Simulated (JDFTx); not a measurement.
# Energy of LiF along an even scaling of the cell

System: LiF (2 atoms in the cell).
Method: Kohn-Sham DFT of a periodic cell, PBEsol, PseudoDojo-SR-PBEsol-0.4.1-standard, no spin polarisation (JDFTx 1.7.0 (patched build)).

The 7 runs differ only in the geometry, by an even scaling of the cell at fixed fractional positions. The structure derives from an entry of the Crystallography Open Database.

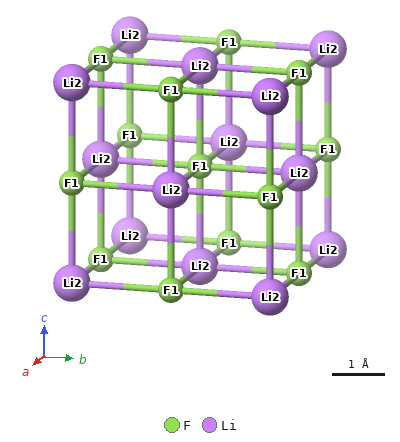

Figure 1. The structure of run 4 (ball-and-stick view of the cell 4 times as large as that of the calculation, set on its symmetry axes, seen slightly off an axis; atoms are numbered from 1 in the order of the input).

## Input of run 4
```
lattice \
    0.0000000000     2.0140000000     2.0140000000 \
    2.0140000000     0.0000000000     2.0140000000 \
    2.0140000000     2.0140000000     0.0000000000
latt-scale 1.889726124626 1.889726124626 1.889726124626
coords-type Lattice
ion F      0.5000000000     0.5000000000     0.5000000000 1
ion Li     0.0000000000     0.0000000000     0.0000000000 1

ion-species pseudo/F.upf
ion-species pseudo/Li.upf
elec-cutoff 42 336
elec-ex-corr gga-PBEsol
kpoint-folding 11 11 11
elec-smearing Fermi 0.0018374661
elec-n-bands 10
electronic-SCF nIterations 100 energyDiffThreshold 1e-09
electronic-minimize nIterations 30 energyDiffThreshold 1e-7
forces-output-coords Cartesian

dump-name run.$VAR
dump End Ecomponents EigStats BandEigs Kpoints Forces Stress
```

Command:
```bash
jdftx -c 2 -i LiF.in -o LiF.out
```

Run 5 differs from it as follows:
```diff
-    0.0000000000     2.0140000000     2.0140000000 \
-    2.0140000000     0.0000000000     2.0140000000 \
-    2.0140000000     2.0140000000     0.0000000000
+    0.0000000000     2.0273381371     2.0273381371 \
+    2.0273381371     0.0000000000     2.0273381371 \
+    2.0273381371     2.0273381371     0.0000000000
```

## Results, with one run withheld

| run | volume per atom (Å³) | free energy per atom, from the lowest run given (meV) | pressure (GPa) | gap on the mesh (eV) |
| --- | --- | --- | --- | --- |
| 1 | 7.679 | 3.33 | 3.34 | 9.51 |
| 2 | 7.842 | 0.82 | 1.59 | 9.31 |
| 3 | 8.006 | 0.00 | 0.01 | 9.12 |
| 4 | 8.169 | 0.70 | −1.40 | 8.94 |
| 5 | 8.333 | ? | ? | ? |
| 6 | 8.496 | 6.09 | −3.82 | 8.61 |
| 7 | 8.659 | 10.50 | −4.85 | 8.45 |

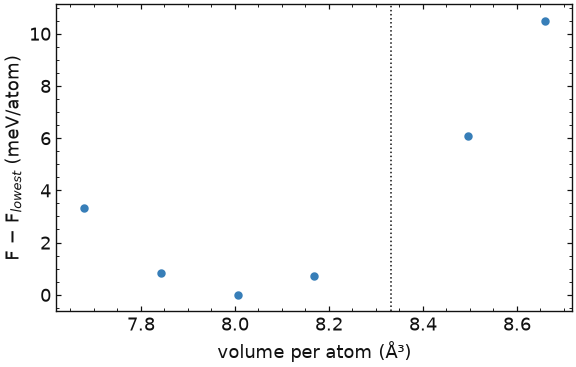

Figure 2. Free energy per atom of the runs given; the dotted line marks run 5.

Estimate the energy of run 5 from the others.

A cubic polynomial in V^(−2/3) (the Birch–Murnaghan form), fitted to the 6 runs given, misses them by under 0.01 meV per atom. With x = V^(−2/3) − 0.24733 Å⁻², it reads F = 0.40264 − 326.08 x + 65619 x² + 22552 x³ (meV per atom). At run 5 it gives 2.79 meV per atom, and the run itself gives 2.78. The slope of the fit gives a pressure −dF/dV of −2.67 GPa there, and the run prints −2.67 GPa. The fit has its minimum at 8.009 Å³ per atom, where V d²F/dV² gives 73 GPa: the bulk modulus at this level, since symmetry fixes the shape and the positions. The gap on the mesh goes, without turning, from 9.51 eV in run 1 to 8.45 eV in run 7; run 5 has 8.77 eV. These are gaps of this functional on this mesh, which can miss the band edges; they aren't the measured gap.

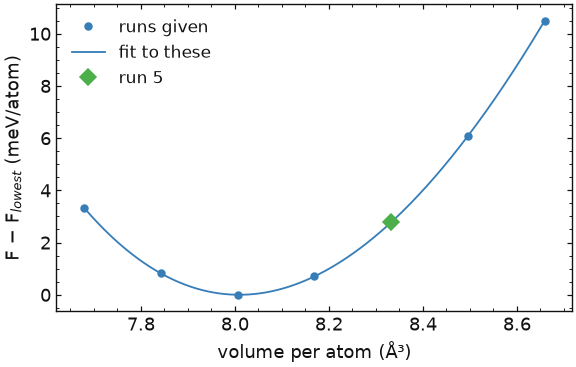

Figure 3. The fit and the withheld run.

## Some lines of the output (run 5)
```
[...]
unit cell volume = 112.462
     Etot =      -31.2662045636086319
        F =      -31.2662045636086319
	HOMO-LUMO gap: +0.322302
	Optical gap  : +0.322302 at state 0 ( [ +0.000000 +0.000000 +0.000000 ] spin 0 )
```

Run times: 7 timed runs behind this (PBEsol equation of state; inputs of 2 atoms) took 11 to 14 s of wall time each (median 11 s), on 2 threads of AMD EPYC 9R45 (Zen 5). The hosts were shared with other jobs.
